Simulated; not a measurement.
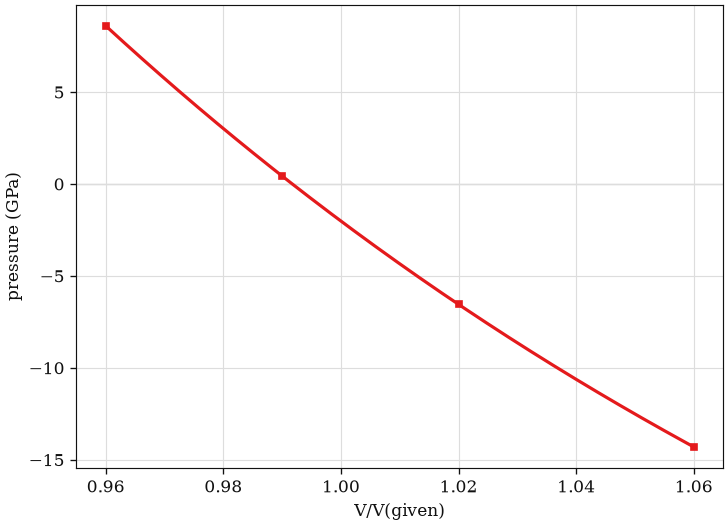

The plot gives the computed pressure against V/V(given).

How it was computed, with an electronic-structure code: periodic Kohn-Sham DFT of a crystal at fixed atoms, scaled to the stated factor times the given cell; pressure positive in compression. Level: PBEsol.

> For which of these solids was it computed?
A. Li, Im-3m (No. 229), 21.4 Å³/atom
B. ZrO₂, P4_2/nmc (No. 137), 11.2 Å³/atom
C. KCl, Pm-3m (No. 221), 24.0 Å³/atom

B, ZrO₂: pressure from −14.3 GPa to 8.6 GPa. The others give: Li, pressure from −1.212 GPa to −0.078 GPa; KCl, pressure from 0.615 GPa to 4.609 GPa.

For KCl, limits of the calculation: the volumes run don't bracket the minimum of the energy, so any equilibrium value is extrapolated.

For Li, limits of the calculation: PAW files made with PBE; the volumes run don't bracket the minimum of the energy, so any equilibrium value is extrapolated.

For ZrO₂, limits of the calculation: the atomic fractions, and in a volume scan the shape, are frozen while scaling, which makes layered, chain and framework solids too stiff.

Timing: 17 timed runs behind this needed 1.2 to 92 s of wall time each (median 2.7 s), on 1 to 2 threads of Arm Neoverse V1 or Arm Neoverse V2. The hosts were shared with other jobs. The program was a development build.
